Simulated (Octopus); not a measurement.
# InP (F-43m) in Octopus: equation of state, part 2 of 2

Octopus 16.4. The steps go on from the part before.

## (7) Equation of state, PBE, 23.66 Å³/atom (volume scaled by 0.94)

inp reads:

```
CalculationMode = gs
UnitsOutput = eV_Angstrom
PeriodicDimensions = 3
ExperimentalFeatures = yes
PseudopotentialSet = pseudodojo_pbe
%LatticeParameters
 1*angstrom | 1*angstrom | 1*angstrom
%
%LatticeVectors
 0 | 2.8706770916 | 2.8706770916
 2.8706770916 | 0 | 2.8706770916
 2.8706770916 | 2.8706770916 | 0
%
%ReducedCoordinates
 "In" | 0 | 0 | 0
 "P" | 0.75 | 0.75 | 0.75
%
%Spacing
 0.13999140*angstrom | 0.13999140*angstrom | 0.13999140*angstrom
%
DerivativesOrder = 8
%KPointsGrid
 8 | 8 | 8
%
KPointsUseSymmetries = yes
XCFunctional = gga_x_pbe + gga_c_pbe
SmearingFunction = fermi_dirac
Smearing = 0.05*eV
ExtraStates = 6
Eigensolver = chebyshev_filter
ConvRelDens = 3e-7
MaximumIter = 120
%Output
 density | cube
 elf | cube
 potential | cube
%
```

Potentials or basis: pseudodojo_pbe (PseudoDojo 0.5, PBE).

The run is started by

```bash
OMP_NUM_THREADS=1 octopus > out.log
```

out.log:

```text
Running octopus

[... 17 lines left out ...]

****************************** Species *******************************
  Species 'In'
    type             : pseudopotential
    file             : 'In.upf'
    file format      : UPF2
    valence charge   : 13.0
    atomic number    :  49
    form on file     : kleinman-bylander
    lmax             : 2
    llocal           : -1
    projectors per l : 2
    total projectors : 6
    application form : kleinman-bylander
    orbitals         :  9
    bound orbitals   :  9

  Species 'P'
    type             : pseudopotential
    file             : 'P.upf'
    file format      : UPF2
    valence charge   : 5.0
    atomic number    :  15
    form on file     : kleinman-bylander
    lmax             : 2
    llocal           : -1
    projectors per l : 2
    total projectors : 6
    application form : kleinman-bylander
    orbitals         :  4
    bound orbitals   :  4

**********************************************************************

***************************** Symmetries *****************************
Space group No.  216
International: F-43m
Schoenflies: Td^2
Info: The system has    24 symmorphic symmetries that can be used.
  Index                Rotation matrix                      Fractional translations
    1 :     1   0   0     0   1   0     0   0   1      0.000000    0.000000    0.000000
    2 :     0   0  -1     1   0  -1     0   1  -1      0.000000    0.000000    0.000000
    3 :     0  -1   1     0  -1   0     1  -1   0      0.000000    0.000000    0.000000
    4 :    -1   1   0    -1   0   1    -1   0   0      0.000000    0.000000    0.000000
    5 :    -1   0   0    -1   0   1    -1   1   0      0.000000    0.000000    0.000000
    6 :     1  -1   0     0  -1   0     0  -1   1      0.000000    0.000000    0.000000
[... 16 lines left out ...]
   23 :     1   0  -1     0   0  -1     0   1  -1      0.000000    0.000000    0.000000
   24 :     0  -1   1     1  -1   0     0  -1   0      0.000000    0.000000    0.000000
Info: The system also has     0 nonsymmorphic symmetries (not used for electrons).
**********************************************************************

Input: [CurvMethod = curv_affine]
Input: [DerivativesStencil = stencil_stargeneral]

****************************** Lattice *******************************
  Lattice Vectors [A]
    0.000000    2.870677    2.870677
    2.870677    0.000000    2.870677
    2.870677    2.870677    0.000000
  Cell volume =            47.3133 [A^3]
  Reciprocal-Lattice Vectors [A^-1]
   -1.094373    1.094373    1.094373
    1.094373   -1.094373    1.094373
    1.094373    1.094373   -1.094373
  Cell angles [degree]
    alpha =   60.000
    beta  =   60.000
    gamma =   60.000
**********************************************************************

Checking if the generated full k-point grid is symmetric

    29 k-points generated from parameters :
[... 167 lines left out ...]
   3   --    -8.805202       2.000000
   4   --    -8.598289       2.000000
   5   --    -8.597299       2.000000
   6   --    -7.967661       2.000000
   7   --     2.571732       2.000000
   8   --     3.624814       2.000000
   9   --     3.625666       2.000000
  10   --     6.358797       2.000000
  11   --     9.960806       0.000000
  12   --     9.965130       0.000000
  13   --    10.421967       0.000000
[... 27 further k-points ...]
Fermi energy =     8.079218 eV
Generating random wavefunctions for states       14 and above
Orthogonalizing wavefunctions.
Info: Ground-state restart information will be written to 'restart/gs'.
Info: SCF using complex wavefunctions.
Info: Starting SCF iteration.

** Warning:
**   Symmetrization discrepancy ratio (scalar) =  1.44552E-02

*********************** SCF CYCLE ITER #    1 ************************
 etot  = -1.98672270E+03 abs_ev   =  7.85E+01 rel_ev   =  7.64E-01
 ediff =        7.30E+01 abs_dens =  1.54E+00 rel_dens =  8.58E-02
Matrix vector products: 725
Converged eigenvectors: 0

#  State  KPoint  Eigenvalue [eV]  Occupation    Error
      1      29       -9.861209    2.000000   ( 1.3E-03)
      1      28       -9.846516    2.000000   ( 1.6E-03)
      1      26       -9.844417    2.000000   ( 1.2E-03)
      1      25       -9.833288    2.000000   ( 1.7E-03)
      1      27       -9.830293    2.000000   ( 1.8E-03)
      1      23       -9.825709    2.000000   ( 2.2E-03)
      1      24       -9.823641    2.000000   ( 6.6E-04)
      1      21       -9.815303    2.000000   ( 1.2E-03)
[... 23 lines left out ...]
     15      10       17.075084    0.000000   ( 4.6E-02)
     15      26       17.089638    0.000000   ( 1.3E-01)
     15      14       17.314735    0.000000   ( 1.1E-01)
     15      25       17.445706    0.000000   ( 1.4E-01)
     15      23       17.813609    0.000000   ( 1.3E-01)
     15      20       17.836455    0.000000   ( 1.0E-01)
     15      29       18.620159    0.000000   ( 1.5E-01)
     15      24       18.942849    0.000000   ( 1.2E-01)

Density of states:

-%--------------------------------------------------------------------
-%--------------------------------------------------------------------
-%%-------------------------------------------------------------------
-%%-------------------------------------------------------------------
-%%-------------------------------------------------------------------
-%%-------------------------------------------------------------------
%%%-------------------------------------------------------------------
%%%-------------------------------------------------------------------
%%%----------------%------%%-%---------%-%--%-%----------%------------
%%%----%%%%--------%%----%%%%%%--------%%%%-%%%%%%%%-%%%%%----%-%%%---
                                  ^

Fermi energy =     4.198902 eV

**********************************************************************

*********************** SCF CYCLE ITER #    2 ************************
 etot  = -1.99539052E+03 abs_ev   =  3.07E+00 rel_ev   =  2.91E-02
 ediff =        3.19E-01 abs_dens =  4.04E-01 rel_dens =  2.25E-02
Matrix vector products: 725
Converged eigenvectors: 0
[... 151 lines left out ...]
*********************** SCF CYCLE ITER #   15 ************************
 etot  = -1.99704040E+03 abs_ev   =  2.51E-05 rel_ev   =  2.37E-07
 ediff =        1.10E-06 abs_dens =  5.91E-07 rel_dens =  3.28E-08
Matrix vector products: 725
Converged eigenvectors: 0

#  State  KPoint  Eigenvalue [eV]  Occupation    Error
      1      29      -10.416112    2.000000   ( 9.4E-08)
      1      26      -10.400203    2.000000   ( 9.6E-08)
      1      28      -10.398246    2.000000   ( 9.4E-08)
      1      24      -10.389315    2.000000   ( 9.5E-08)
      1      25      -10.383852    2.000000   ( 9.6E-08)
      1      27      -10.377037    2.000000   ( 9.5E-08)
      1      23      -10.376151    2.000000   ( 9.4E-08)
      1      21      -10.375651    2.000000   ( 9.3E-08)
[... 23 lines left out ...]
     15      17       15.197404    0.000000   ( 3.2E-02)
     15      26       15.297000    0.000000   ( 4.9E-02)
     15      13       15.380190    0.000000   ( 1.9E-02)
     15       9       15.559122    0.000000   ( 3.6E-02)
     15      28       15.644444    0.000000   ( 2.7E-02)
     15      23       15.735501    0.000000   ( 3.2E-02)
     15      27       15.750673    0.000000   ( 2.7E-02)
     15      21       15.926370    0.000000   ( 4.2E-02)

Density of states:

-%--------------------------------------------------------------------
-%--------------------------------------------------------------------
-%--------------------------------------------------------------------
-%--------------------------------------------------------------------
-%--------------------------------------------------------------------
-%--------------------------------------------------------------------
-%--------------------------------------------------------------------
-%--------------------------------------------------------------------
%%--------------------------------------------------------------------
%%----------%%---------%%------%%%%%---------%-%--%%%%-%-%%--%%%---%--
                                        ^

Fermi energy =     4.754168 eV

**********************************************************************

Info: SCF converged in   15 iterations

** Warning:
**   Some of the states are not fully converged!

Info: Number of matrix-vector products:      10875
Info: Writing output to static/

Info: Finished writing information to 'restart/gs'.

Octopus emitted 20 warnings.
```

static/info:

```text
**

********************** Brillouin zone sampling ***********************
Dimensions of the k-point grid      =  8  8  8
Total number of k-points            = 512
[... 545 lines left out ...]
      rel_energy =  1.50555067E-08 ( 0.00000000E+00)
      abs_dens =  5.90925120E-07 ( 0.00000000E+00)
      rel_dens =  3.28291733E-08 ( 3.00000000E-07)
      abs_evsum =  2.51303277E-05 ( 0.00000000E+00) [eV]
      rel_evsum =  2.37084917E-07 ( 0.00000000E+00)

Forces on the ions [eV/A]
 Ion                        x              y              z
   1        In   0.00000000E+00   0.00000000E+00   0.00000000E+00
   2         P   0.00000000E+00   0.00000000E+00   0.00000000E+00
 ----------------------------------------------------------
 Max abs force   0.00000000E+00   0.00000000E+00   0.00000000E+00
   Total force   0.00000000E+00   0.00000000E+00   0.00000000E+00
```

It took 4.2 min on 1 thread of Arm Neoverse V1, shared host; peak memory 0.7 GiB.

Results:

| Quantity | Value |
| --- | --- |
| Free energy | -1997.0404 eV |
| Band gap on the k mesh | 1.05 eV, direct |

Caveat: spin-orbit coupling is left out, which moves the levels of the heavy elements.

## (8) Equation of state, PBE, 26.68 Å³/atom (volume scaled by 1.06)

inp, as its differences from that of step 7:

```diff
@@ -9,5 +9,5 @@
 %LatticeVectors
- 0 | 2.8706770916 | 2.8706770916
- 2.8706770916 | 0 | 2.8706770916
- 2.8706770916 | 2.8706770916 | 0
+ 0 | 2.9879753761 | 2.9879753761
+ 2.9879753761 | 0 | 2.9879753761
+ 2.9879753761 | 2.9879753761 | 0
 %
@@ -18,3 +18,3 @@
 %Spacing
- 0.13999140*angstrom | 0.13999140*angstrom | 0.13999140*angstrom
+ 0.14571156*angstrom | 0.14571156*angstrom | 0.14571156*angstrom
 %
```

The run is started by

```bash
OMP_NUM_THREADS=1 octopus > out.log
```

It took 4.2 min on 1 thread of Arm Neoverse V1, shared host; peak memory 0.69 GiB.

Results (log left out):

```yaml
Free_energy: -1997.2017 eV
Band_gap_on_the_k_mesh: 0.39 eV, direct
```

Caveat: spin-orbit coupling is left out, which moves the levels of the heavy elements.

## (9) Equation of state, PBE

Potentials or basis: pseudodojo_pbe (PseudoDojo 0.5, PBE).

This step only gathers the single runs of the series.

Results:

```yaml
Equilibrium_volume: "27.02 Å³/atom (rough: see the caveat)"
Bulk_modulus: 48 GPa (rough)
```

Energy against volume, from the lowest point:
| volume (Å³/atom) | energy (meV/atom) |
| --- | --- |
| 23.657 | 80.67 |
| 24.160 | 55.43 |
| 24.663 | 36.17 |
| 25.167 | 21.14 |
| 25.670 | 10.45 |
| 26.173 | 3.33 |
| 26.677 | 0.00 |

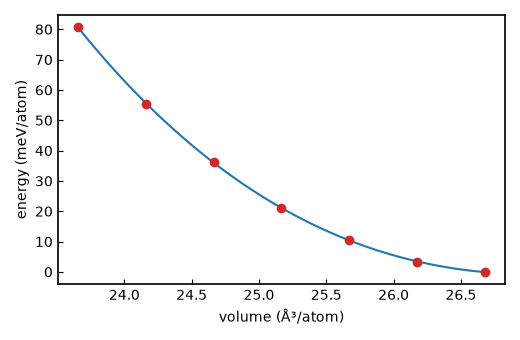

E(V) and its fit.

Caveat: the minimum lies outside the volumes run; the fit and the pressures disagree, or the minimum lies at the end of the range; the number of grid points is fixed, so the spacing changes with the cell, which shifts volumes and moduli.
